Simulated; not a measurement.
**Run report: In8Ga16SN23, single-point calculation (part 1 of 2)**

The run: single-point calculation of In8Ga16SN23 (defect cell, 48 atoms in the cell). Method and program: DFT PBE, scalar-relativistic, plane waves, PAW, spin-polarised.

The structure derives from a Materials Project entry.

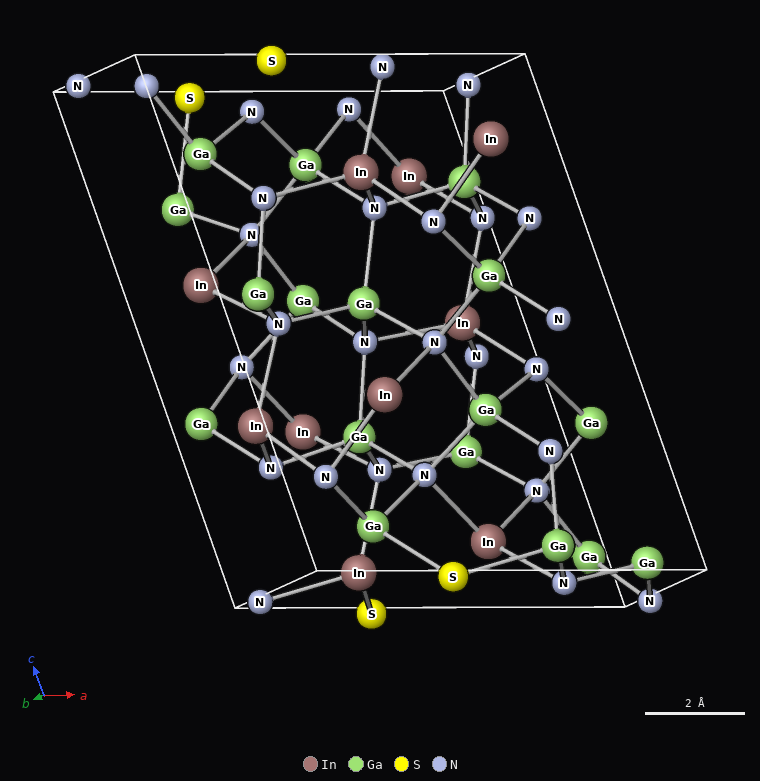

Figure 1. The structure (ball-and-stick view of the cell of the calculation, seen at an oblique angle). An atom can appear more than once, as a periodic image.

## Key numbers

| quantity | value |
| --- | --- |
| outcome | converged |
| electrons treated | 433 |
| free energy | −115055.9205 eV |
| Fermi energy | 12.346 eV |
| gap on the k-point mesh | none (metallic) |
| net moment of the cell | 0.00 μB |
| integrated absolute moment | 0.00 μB |
| largest force (length of the vector) | 0.011 eV/Å |
| hardware | 8 threads of Arm Neoverse V1, 24 GiB of memory available, shared host |
| wall time | 2.4 min (CPU time 19 min) |
| peak memory | 7.5 GiB |

## Notes

Warnings of the run: no lower state was ruled out.

## Input
```yaml
crystal:
  lattice:
    - [5.004341, 2.886521, 5.390303]
    - [5.004341, -2.886521, -5.390303]
    - [-5.004341, 8.659562, -5.390303]
  atoms:
    - { symbol: In, position: [0.8367880274, 0.0036477197, 0.8353441295] }
    - { symbol: In, position: [0.0826505334, 0.5010687394, 0.5891066143] }
    - { symbol: In, position: [0.3351639783, 0.0086308752, 0.3412216463] }
    - { symbol: In, position: [0.5879775158, 0.5023828829, 0.0915929054] }
    - { symbol: In, position: [0.5345015492, 0.2536600464, 0.7892475712] }
    - { symbol: In, position: [0.038189996, 0.2647321555, 0.2993721952] }
    - { symbol: In, position: [0.7799684567, 0.7518703039, 0.5333567211] }
    - { symbol: In, position: [0.2806681238, 0.7196985809, 0.0474946599] }
    - { symbol: Ga, position: [0.7500449178, 0.1734969978, 0.5830674358] }
    - { symbol: Ga, position: [0.5012955047, 0.6742705611, 0.8339399213] }
    - { symbol: Ga, position: [0.2335002624, 0.2022822132, 0.1001212066] }
    - { symbol: Ga, position: [0.0008980081, 0.6754082007, 0.3332629185] }
    - { symbol: Ga, position: [0.1583968503, 0.3291685899, 0.8310405875] }
    - { symbol: Ga, position: [0.4107682131, 0.833332986, 0.581957215] }
    - { symbol: Ga, position: [0.6588573354, 0.333847549, 0.3345564549] }
    - { symbol: Ga, position: [0.9127845976, 0.8339370559, 0.0851754471] }
    - { symbol: Ga, position: [0.8700883489, 0.5814570063, 0.7935841883] }
    - { symbol: Ga, position: [0.1195048824, 0.0829458983, 0.5414807503] }
    - { symbol: Ga, position: [0.372812202, 0.5887585896, 0.3007444767] }
    - { symbol: Ga, position: [0.6628161145, 0.0931969152, 0.0538689263] }
    - { symbol: Ga, position: [0.190700956, 0.9090748941, 0.7645775874] }
    - { symbol: Ga, position: [0.4646925547, 0.4251389179, 0.5475821151] }
    - { symbol: Ga, position: [0.7135492199, 0.9241617019, 0.2953410503] }
    - { symbol: Ga, position: [0.9578491138, 0.4273274465, 0.0444555778] }
    - { symbol: S, position: [0.3441863506, -0.0011137993, 0.9879195629] }
    - { symbol: "N", position: [0.8466869723, 0.0014038909, 0.4861717708] }
    - { symbol: "N", position: [0.5975143288, 0.5008866169, 0.7385103426] }
    - { symbol: "N", position: [0.0975813766, 0.5022409765, 0.2360305687] }
    - { symbol: "N", position: [0.9828064644, 0.6405049081, 0.9858119012] }
    - { symbol: "N", position: [0.2338263433, 0.1390246669, 0.7322671216] }
    - { symbol: "N", position: [0.4858623569, 0.6395610023, 0.4886999804] }
    - { symbol: "N", position: [0.7410339925, 0.1429529699, 0.240856097] }
    - { symbol: "N", position: [0.957780181, 0.3891613306, 0.7089942167] }
    - { symbol: "N", position: [0.7152009285, 0.8888637001, 0.9567508692] }
    - { symbol: "N", position: [0.4591036122, 0.3977997405, 0.2131718762] }
    - { symbol: "N", position: [0.2078850823, 0.8901344402, 0.4582025857] }
    - { symbol: "N", position: [0.0637878577, 0.2551682209, 0.9577369013] }
    - { symbol: "N", position: [0.3185541568, 0.7453973036, 0.7042565382] }
    - { symbol: "N", position: [0.5693919381, 0.2524136376, 0.4594945219] }
    - { symbol: "N", position: [0.8179895134, 0.7506386037, 0.2079336678] }
    - { symbol: "N", position: [0.6970315159, 0.3037181326, 0.9971504168] }
    - { symbol: "N", position: [0.1992290023, 0.3041586855, 0.500738479] }
    - { symbol: "N", position: [0.9370095251, 0.7961114499, 0.7394917341] }
    - { symbol: "N", position: [0.4481678066, 0.8058549022, 0.253150818] }
    - { symbol: "N", position: [0.6270281597, 0.0523165809, 0.679271606] }
    - { symbol: "N", position: [0.380885724, 0.5443463507, 0.9280427695] }
    - { symbol: "N", position: [0.1225165633, 0.0583355643, 0.1862486367] }
    - { symbol: "N", position: [0.8786523467, 0.5506538052, 0.4283480088] }
magnetization:
  spin_polarized: true
basis:
  ecutwfc: 420
  fft_grid_basis: typed
kpoints:
  mp_grid: { grid: [2, 2, 2] }
hamiltonian:
  xc: pbe
  pseudopotentials: { kind: paw }
scf:
  occupations: { method: gaussian, width: 0.05 }
  n_extra_bands: 18
output:
  forces: true
  stress: false
  eigenvalues: true
  bader: false
  write_density: false
  volumetric_format: npy
  populations: true
  band_densities:
    - { e_range: [-0.25, 0.25] }
    - { e_range: [-1.2, 0.0] }
    - { e_range: [0.0, 1.2] }
  dos:
    e_range: [-30, 8]
    de: 0.02
    method: { smearing: { sigma: 0.03, scheme: gaussian } }
    projected: { site_lists: { Ga: [Ga], In: [In], "N": ["N"], S: [S] } }
checkpoint:
  read: start.run
  write: ck
  compress: false
  write_wavefunctions: false
  write_every: 100000
```

Command:
```bash
dft run input.yaml --threads 8 --pin off --max-ram 16384MiB --backend cpu --events-out ev --progress --plain --runs-dir out
```

## What the program printed
```
Warning: checkpoint.read: spin seed differs: saved 1b2f07c4b4c2…, current 083a080d8c0e…; the loaded state replaces the seed-built initial guess (but the starting_ns of a DFT+U solve that opens without the state's occupation matrices), so the run may converge into the producing seed's basin, or, where the symmetry group that follows from this deck's starting moments and starting_ns does not hold the saved magnetisation, lose that magnetisation at its first build. Where atoms have moved since the state was saved, this difference can also decide whether moments are moved with them. A self-consistent run of this deck without the state starts from its starting moments and, under a DFT+U term, its starting_ns
scf.n_extra_bands = 18 over 217 filled bands (N_el = 433.0): the run solves 235 bands
Engine: dft, aarch64-unknown-linux-gnu
Pseudopotentials: kind: paw
Pseudopotential: In, paw, valence charge 13, recommended cutoff 420 eV (normal), In.paw
Pseudopotential: Ga, paw, valence charge 13, recommended cutoff 420 eV (normal), Ga.paw
Pseudopotential: S, paw, valence charge 6, recommended cutoff 420 eV (normal), S.paw
Pseudopotential: N, paw, valence charge 5, recommended cutoff 420 eV (normal), N.paw
Functional definition: PBE
  parameter kappa = 0.804
  parameter beta = 0.06672455060314922
  exchange = pbe_x(kappa = kappa, mu = beta*pi^2/3)
  correlation = pbe_c(beta = beta)
Crystal: 48 atoms, lattice volume = 622.909 Å³
Basis set: ecut = 420 eV, 12117 PW (Γ), exchange–correlation on 108×108×160 points (8 copies of the dense FFT grid, shifted against one another)
Bands: 235, of which v1, the nominal top of the filled ones, is band 217 counted from 1 (216 counted from 0)
Symmetry: 1 space group operations
Space group: P1 (ITA 1), of the structure as read, at distance tolerance 8.5e-5 Å
k-points: 8
Non-local potential: In, projectors of the file, l = 0: 2, l = 1: 2, l = 2: 2, l = 3: 2
Non-local potential: Ga, projectors of the file, l = 0: 2, l = 1: 2, l = 2: 3, l = 3: 1
Non-local potential: S, projectors of the file, l = 0: 2, l = 1: 2, l = 2: 2
Non-local potential: N, projectors of the file, l = 0: 2, l = 1: 2, l = 2: 1
PAW form: soft (Blöchl's): semilocal exchange-correlation on the pseudo side does not see the compensation charge
PAW one-centre angular grid: In, 590 points (default); XC on 64 Gauss nodes
PAW one-centre angular grid: Ga, 590 points (default); XC on 64 Gauss nodes
PAW one-centre angular grid: S, 110 points (default); XC on 64 Gauss nodes
PAW one-centre angular grid: N, 110 points (default); XC on 64 Gauss nodes
Initial density: read from a saved state, or passed on in memory by an earlier SCF of this step, an earlier step, the calling program or the single point that the run made first
Stability of the state it starts from, as read at its close in the collinear treatment: not read negative (Ritz values of 1 − χ₀K, real part plus size of imaginary part, from 0.99 to 1.0, by its mixing steps under no symmetry); its run was given moments
Initial wavefunctions: pseudopotential atomic-orbital guess
Functional: x = pbe(κ = 0.804, μ = 0.2195149727645171), c = pbe(β = 0.06672455060314922)
iter 1 solved again at ethr=4.24e-8 eV; its pass at ethr=3.10e-3 eV (dr2=1.83e-4 eV) is discarded
SCF iter   1: F=—  HF=-115055.920448 eV  |F-HF|=—  |Δ(HF+E_count)|=         —  Δρ=6.06e-7 (↑6.04e-7 ↓6.06e-7)  dr2=3.18e-8  dr2_m=2.20e-11  M=0.000 μB ∫|m|=0.000 μB  β_m=0.30  ethr=4.24e-8  ⟨swp⟩=4.0  Hψ=26798  notcnv=0
preconditioner: auto → Kerker (q_TF=auto, 2.568 Å⁻¹)  [metal: Δε(μ)=0.047 eV  Ē_g=14.227 eV  σ=0.050 eV  W_gap=0.49  n_scr=176 (ndim 8)  ℏωp=31.0 eV  f_vac=0.007  D(μ)=6.35/eV (n_scr^D=28)]
spin=Collinear: Kerker preconditioning applied to the charge; magnetization (m = ρ↑ − ρ↓) channel mixes plain (no charge-response kernel on spin).
SCF iter   2: F=—  HF=-115055.920494 eV  |F-HF|=—  |Δ(HF+E_count)|=   4.62e-5  Δρ=4.25e-7 (↑4.25e-7 ↓4.20e-7)  dr2=2.38e-8  dr2_m=1.15e-11  M=0.000 μB ∫|m|=0.000 μB  β_m=0.58  ethr=7.34e-12  ⟨swp⟩=6.9  Hψ=13481  notcnv=0
SCF iter   3: F=-115055.920494 eV  HF=-115055.920494 eV  |F-HF|=9.34e-9  |Δ(HF+E_count)|=   1.12e-9  Δρ=3.08e-7 (↑3.06e-7 ↓3.08e-7)  dr2=1.23e-8  dr2_m=4.41e-13  M=0.000 μB ∫|m|=0.000 μB  ethr=5.49e-12  ⟨swp⟩=2.0  Hψ=7636  notcnv=0
SCF 1 converged in 3 iterations: F = -115055.920494 eV  dr2 = 1.23e-8
  greatest PAW one-centre occupation: 0.995 electrons in one spin orbital (limit 2), on the Ga atom at site 18 (counted from 0), in its partial waves of l = 2
NSCF: frozen V_eff on 8 k-points
SCF converged after 3 iterations
Magnetization: 0.0000 μB (216.5000 up, 216.5000 down)
Absolute magnetization: 0.0000 μB (∫|ρ↑−ρ↓|, with the PAW one-centre terms)
Spin contamination: 0.0000 ħ² per cell (⟨S²⟩ above its minimum at these occupations)
Per-site moments (μB) at R_I (Å): [(1.242724646777059e-9, 0.8947027670024384), (1.3725038521797936e-10, 0.894288039107183), (4.1747800625581107e-10, 0.895124921462019), (5.677621337936195e-10, 0.894732609990298), (6.896053426266153e-10, 0.8965538256145777), (-4.3805256276675045e-11, 0.8821077363467077), (6.07040657776526e-10, 0.8899534842812061), (3.569175877803438e-11, 0.8813295397023946), (-6.517048170578428e-10, 0.8103628762949014), (7.646856637910612e-10, 0.812767516219309), (2.0769391804877273e-9, 0.7937193685298262), (6.954411807407675e-10, 0.8083198612565992), (9.44279096857606e-10, 0.8082708479653131), (1.305962346263011e-10, 0.8069939311549118), (3.630217086620109e-10, 0.8069010640758119), (7.229250777176496e-10, 0.8085044388497069), (1.1436878559298793e-9, 0.8075983830766807), (7.48204523431272e-10, 0.8039041962197097), (5.868235134890403e-10, 0.7977368438818299), (1.3283650939609555e-9, 0.7925462283744013), (2.1185113491082856e-9, 0.7933575130775954), (-1.2216403709962389e-9, 0.8076857218056659), (9.718727774143499e-10, 0.8071375331952019), (1.6149946839810563e-9, 0.7966913601406774), (-4.656401587514907e-8, 0.9432647659102299), (7.742021201981737e-9, 0.8071375331952019), (1.9362427554006454e-8, 0.8075983830766807), (-3.2334814364586732e-9, 0.81228019241283), (-3.2369008159276676e-9, 0.8039493763780738), (-1.533926999378624e-8, 0.7934718463038761), (7.134099881316822e-9, 0.7977368438818299), (5.9595603552384006e-9, 0.7947546495993707), (4.47521148409779e-9, 0.8082708479653131), (1.443509290061379e-8, 0.7959236913250727), (-2.8245051439193175e-9, 0.7948257962996264), (1.1941421880193218e-9, 0.8083198612565992), (-1.8394894455200687e-8, 0.7956960880474024), (-1.2745478465291889e-9, 0.7949523435015906), (2.5922633533255695e-8, 0.8069010640758119), (1.5493463498822517e-8, 0.8094901322982317), (-1.866510507081309e-8, 0.7925462283744013), (1.4596861128760293e-8, 0.8039041962197097), (-1.2309870835133551e-8, 0.7933575130775954), (1.0215230442896005e-8, 0.8070497747023863), (2.1307376766224205e-8, 0.8091302521937647), (1.654957064776278e-8, 0.8126957348084564), (-6.99390511051805e-9, 0.7937193685298262), (1.934159719670718e-9, 0.8100536856179225)]
Free energy (F): -115055.920494 eV
Harris-Foulkes:  -115055.920494 eV  (|F-HF|=9.34e-9)
Internal energy: -115055.912553 eV  (E = F + TS)
E sigma→0 (E₀):  -115055.916524 eV
Entropy (-TS):   -0.007941 eV (-0.165 meV/atom)
Fermi energy:    12.345559 eV
--- Per-component energies (eV) ---
  E_band       = -113.345590
  E_kinetic    = 6918.045580
  E_local      = -42203.048400  (includes V_loc(G=0)·N_el)
  E_nonlocal   = 10893.080353
  E_hartree    = 18715.268985
  E_xc         = -4294.977731
  E_vxc        = -3556.645552  (∫ρ·V_xc dr)
  E_paw        = -68676.525539  (= ΣΔE_a)
  E_vpaw       = -9595.316176  (= ΣTr[D̂ρ^β])
  E_aug_tail   = 0.001410  (compensation charges beyond the density's cutoff)
  E_ewald      = -36407.757211
  E_smearing   = -0.007941  (= −TS)
  E_closure    = -0.000000  (closes the sum)
  Σ components = -115055.920494   (vs F -115055.920494, Δ=0.00e0)
--- Forces (eV/Å), atoms counted from 1 ---
  atom   1  In    -0.00339891     0.00642391     0.00085597
  atom   2  In     0.00633522     0.00202852    -0.00393514
  atom   3  In    -0.00040467    -0.00407441     0.00081937
  atom   4  In    -0.00115825    -0.00490088    -0.00102523
  atom   5  In     0.00053256    -0.00025574    -0.00184103
  atom   6  In    -0.00227382    -0.00160263     0.00525512
  atom   7  In    -0.00116953     0.00389149    -0.00117625
  atom   8  In    -0.00066315    -0.00039212     0.00430137
  atom   9  Ga    -0.00115740     0.00071682    -0.00026375
  atom  10  Ga    -0.00043882     0.00375367    -0.00606664
  atom  11  Ga    -0.00101147     0.00016860    -0.00028336
  atom  12  Ga     0.00082787    -0.00221383    -0.00057753
  atom  13  Ga     0.00532134     0.00869825    -0.00446645
  atom  14  Ga    -0.00477688     0.00419143    -0.00203028
  atom  15  Ga     0.00011550    -0.00259906     0.00064307
  atom  16  Ga     0.00262217    -0.00825450    -0.00061750
  atom  17  Ga     0.00163124     0.00002229    -0.00458956
  atom  18  Ga     0.00035250    -0.00123062     0.00142120
  atom  19  Ga     0.00546573     0.00052512     0.00162794
  atom  20  Ga    -0.00558675    -0.00549766     0.00081970
  atom  21  Ga    -0.00282951     0.00981715    -0.00357565
  atom  22  Ga     0.00155876     0.00099031    -0.00245509
  atom  23  Ga    -0.00170738    -0.00263138     0.00058244
  atom  24  Ga     0.00463703    -0.00339091     0.00271418
  atom  25  S      0.00035908    -0.00199566     0.00603067
  atom  26  N      0.00149524    -0.00073625    -0.00165449
  atom  27  N      0.00090412     0.00020517     0.00619091
  atom  28  N     -0.00257527    -0.00028900    -0.00192944
  atom  29  N     -0.00616255     0.00552469     0.00191063
  atom  30  N      0.00287108    -0.00696328     0.00270407
  atom  31  N     -0.00037734    -0.00056945     0.00472455
  atom  32  N      0.00070961     0.00196713    -0.00209955
  atom  33  N     -0.00171300    -0.00138552     0.00310902
  atom  34  N      0.00172726     0.00342314     0.00484323
  atom  35  N      0.00127495     0.00216381    -0.00410050
  atom  36  N      0.00013030    -0.00180534    -0.00175204
  atom  37  N      0.00053359    -0.00440324    -0.00775120
  atom  38  N      0.00202210    -0.00736559     0.00578530
  atom  39  N     -0.00014751     0.00223258    -0.00007666
  atom  40  N     -0.00112808     0.00407858    -0.00049740
  atom  41  N      0.00465579     0.00196759     0.00021333
  atom  42  N     -0.00273969    -0.00056425     0.00014727
  atom  43  N      0.00047696    -0.00553720     0.00168801
  atom  44  N     -0.00148978     0.00518959    -0.00150626
  atom  45  N      0.00103751    -0.00304491    -0.00022468
  atom  46  N     -0.00737999    -0.00194371     0.00323587
  atom  47  N      0.00212093     0.00602020    -0.00643695
  atom  48  N      0.00056878    -0.00036092     0.00129766
  max |Σ_I F_I| component: 1.18e-5 eV/Å
--- Band table (eV; the first three rows and the last of 16) ---
```
